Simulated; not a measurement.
## TiSi: an electron-density study

Space group Pnma. The cell comes from a database of computed structures, not from a measurement.

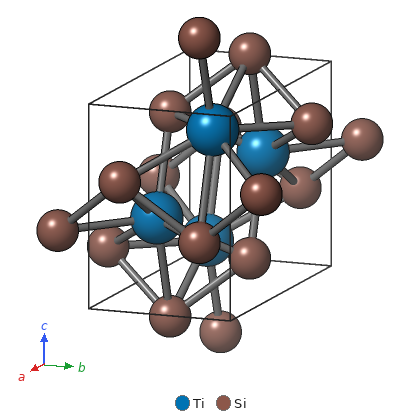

The conventional cell.

Input file:

```
crystal:
  lattice:
    - [6.51223075, 0.0, 0.0]
    - [0.0, 3.63174164, 0.0]
    - [0.0, 0.0, 4.99348361]
  atoms:
    - { symbol: Ti, position: [0.67568383, 0.25, 0.37178419] }
    - { symbol: Ti, position: [0.32431617, 0.75, 0.62821581] }
    - { symbol: Ti, position: [0.82431617, 0.75, 0.87178419] }
    - { symbol: Ti, position: [0.17568383, 0.25, 0.12821581] }
    - { symbol: Si, position: [0.54392999, 0.25, 0.85539789] }
    - { symbol: Si, position: [0.45607001, 0.75, 0.14460211] }
    - { symbol: Si, position: [0.95607001, 0.75, 0.35539789] }
    - { symbol: Si, position: [0.04392999, 0.25, 0.64460211] }
basis:
  ecutwfc: 500
  fft_grid_basis: typed
kpoints:
  mp_grid: { grid: [6, 10, 8] }
hamiltonian:
  xc: pbe
scf:
  occupations: { method: gaussian, width: 0.05 }
output:
  forces: true
  stress: true
  eigenvalues: true
  bader: true
  write_density: true
  volumetric_format: npy
  elf: true
```

Launched as:

```sh
dft run input.yaml --threads 2 --pin off --max-ram 4096MiB --backend cpu --events-out ev --progress --plain --runs-dir out
```

The picture shows the conventional cell (a = 6.51 Å, b = 3.63 Å, c = 4.99 Å, α = 90.00°, β = 90.00°, γ = 90.00°).

Method: DFT PBE, scalar-relativistic, plane waves, PAW.

Core electrons are frozen (PAW), so the maps are meaningful between the atoms, not at the nuclei.

## 1. Bonding charge

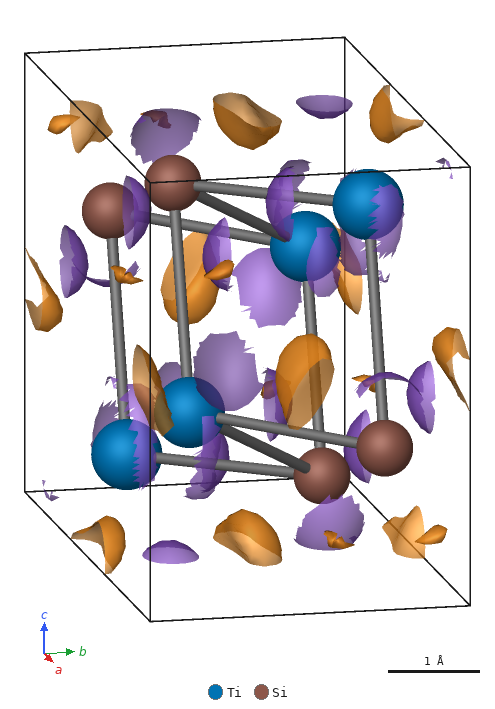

*Density of the crystal less the sum of free-atom densities: orange surfaces at +0.04 and purple ones at −0.04 e/Å³, in the conventional cell seen slightly off an axis (the regions close to the nuclei are left out). Cores are masked to 1.0 Å (Ti) and 0.8 Å (Si).*

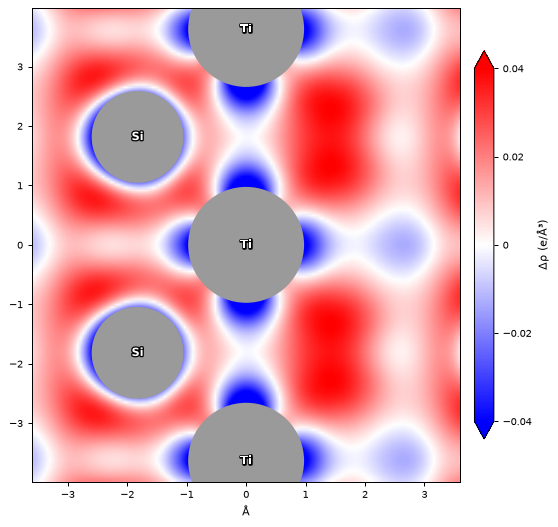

The same field as a map on the (001) plane of the conventional cell, with grey discs over the atomic cores.

Question: What does the deformation density say about the bonding?

Answer: Si–Si (2.39 Å): Δρ is +0.05 e/Å³ at the midpoint (this contact isn't in the plane drawn).
- Si–Ti (2.56 Å): Δρ is +0.02 e/Å³ at the midpoint.
- Ti–Ti (3.19 Å): Δρ is +0.012 e/Å³ at the midpoint (this contact isn't in the plane drawn).
- Over the whole cell, outside the masked cores, the largest gain, 0.05 e/Å³, lies 1.2 Å from a silicon nucleus, and the largest loss lies at the edge of the masked core of Si.
- In all about 0.15 e an atom is rearranged against the free atoms.
- Bader charges: Ti +1.15 and Si −1.15 e. Among metals such charges hang on how the charge between the atoms is shared out.

## 2. One group of states

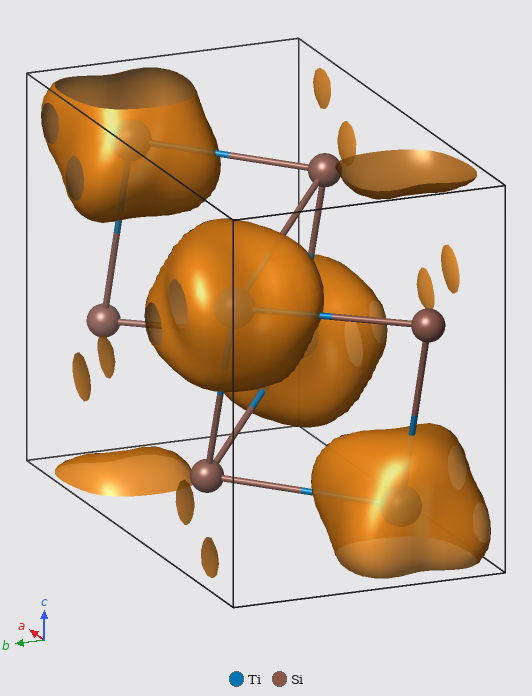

Density of the Kohn–Sham states from −0.25 to +0.25 eV about the Fermi level (the states at the Fermi level), scaled to one electron a cell: orange surface at 0.01 1/Å³, in the conventional cell seen at an oblique angle.

Question: What is the character of these states?

Answer: Projected on a minimal set of atomic orbitals (Löwdin), they are Ti 3d (90 %) and Si 3p (10 %).
In space (atomic cells sized by Bader volumes) the density divides as Ti about 70 % and Si about 30 %. The two measures disagree here: the projection uses a minimal set of atomic orbitals, while the spatial cells share out diffuse density by volume.

## 3. Change of volume

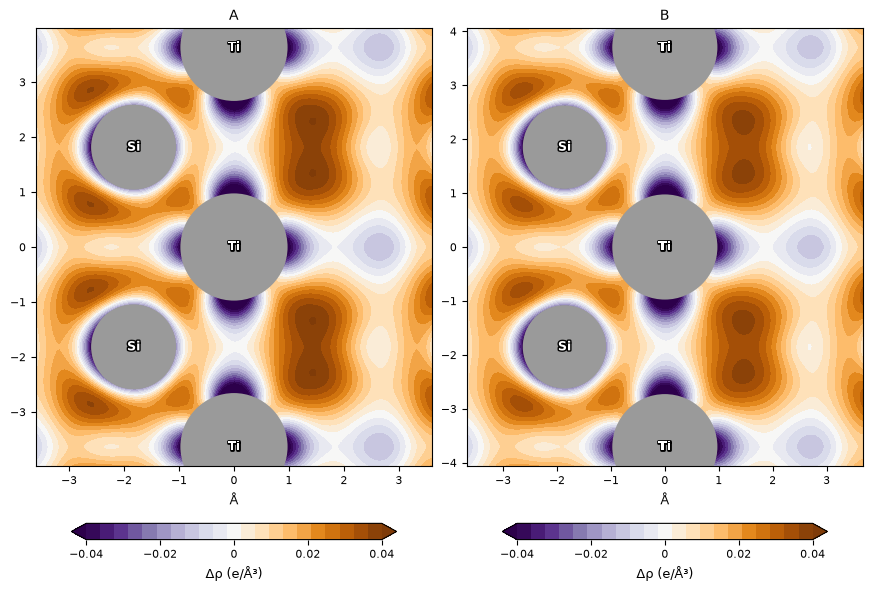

TiSi: deformation density on the (001) plane of the conventional cell at two volumes, with the same fractional coordinates and one colour scale. Grey discs cover the cores. Panel B has 106 % of the volume of panel A.

Question: How do bonds, bonding charge and pressure respond to this change of volume?

Answer: From A to B, Si–Ti goes from 2.56 to 2.61 Å, and Δρ at its midpoint stays at +0.02 e/Å³.
The pressure is 1.6 GPa in A and −6.3 GPa in B.
The rearranged charge is 0.15 e an atom in A and 0.15 e in B.

## 4. Moving an atom

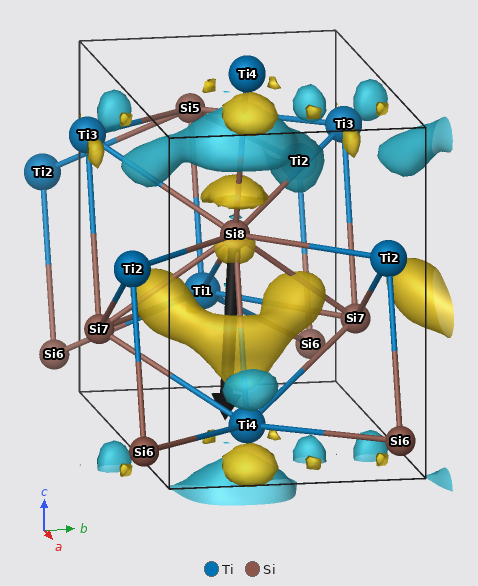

Si8 was moved by 0.05 Å roughly along [0 0 −1] in the axes of the cell drawn (arrow, not to scale). Change of the density less the rigid motion of the neutral atom's own density: yellow surfaces at +0.003 and cyan ones at −0.003 e/Å³, in the cell of the calculation (origin moved) seen slightly off an axis.

Question: How do the electrons respond beyond following the atom?

Answer: About 0.04 e is rearranged in the cell. Outside the cores the largest gain, 0.007 e/Å³, lies 1.0 Å from a silicon nucleus, and the largest loss, 0.007 e/Å³, lies 1.1 Å from a titanium nucleus and 1.5 Å from a silicon one.

Question: How much does the computed force on the atom change?

Answer: The force on it changes by 0.61 eV/Å along the move, against it: a stiffness of about 12 eV/Å² for this sublattice shift.

## 5. Another level of theory

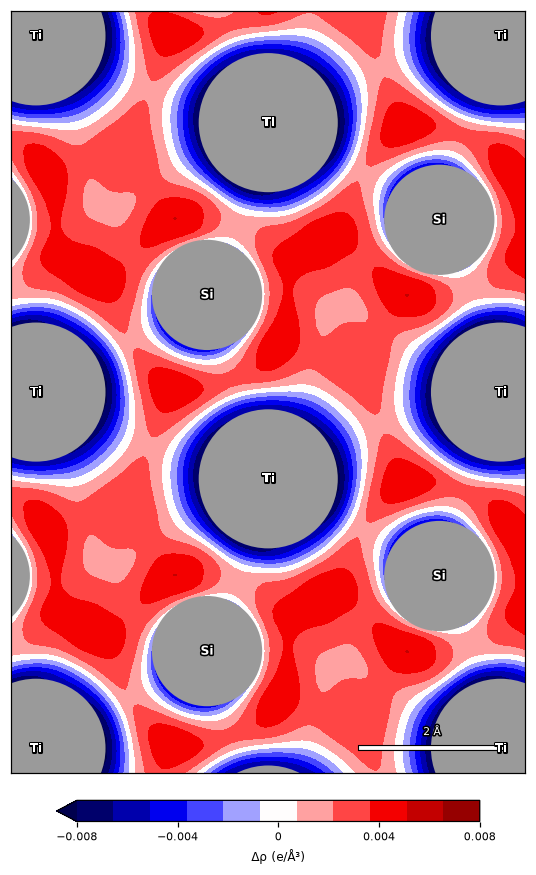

TiSi: difference of two self-consistent densities at the same geometry, ρ(r2SCAN) − ρ(PBE), on the (010) plane of the conventional cell. Grey discs cover the cores, where the PAW densities can't be compared. Cores are masked to 1.0 Å (Ti) and 0.8 Å (Si).

Both runs: unnamed code, scalar-relativistic, plane waves and PAW, same cutoff, k-points and PAW files (made with PBE).

Question: What differs between the two levels of theory?

Answer: Against PBE, and outside the masked cores, the largest gain, 0.006 e/Å³, lies 1.4 Å from a silicon nucleus and 1.8 Å from a titanium one, and the largest loss lies at the edge of the masked core of Ti. Bader charges are Ti +1.15 and Si −1.15 e with PBE and Ti +1.26 and Si −1.26 e with r2SCAN. Among metals such charges hang on how the charge between the atoms is shared out. At this volume the pressure is 2 GPa with PBE and 0 GPa with r2SCAN.

## 6. Putting it together

The two pressures give a mean stiffness −ΔP/Δln V of about 136 GPa over this range, with the atoms held at their fractional positions.

Time and hardware: 5 timed runs behind this (inputs of 8 atoms) needed 31 s to 2.3 min of wall time each (median 91 s), on 2 threads of AMD EPYC 7R43 (Zen 3). The hosts were shared, and the program was a development build.
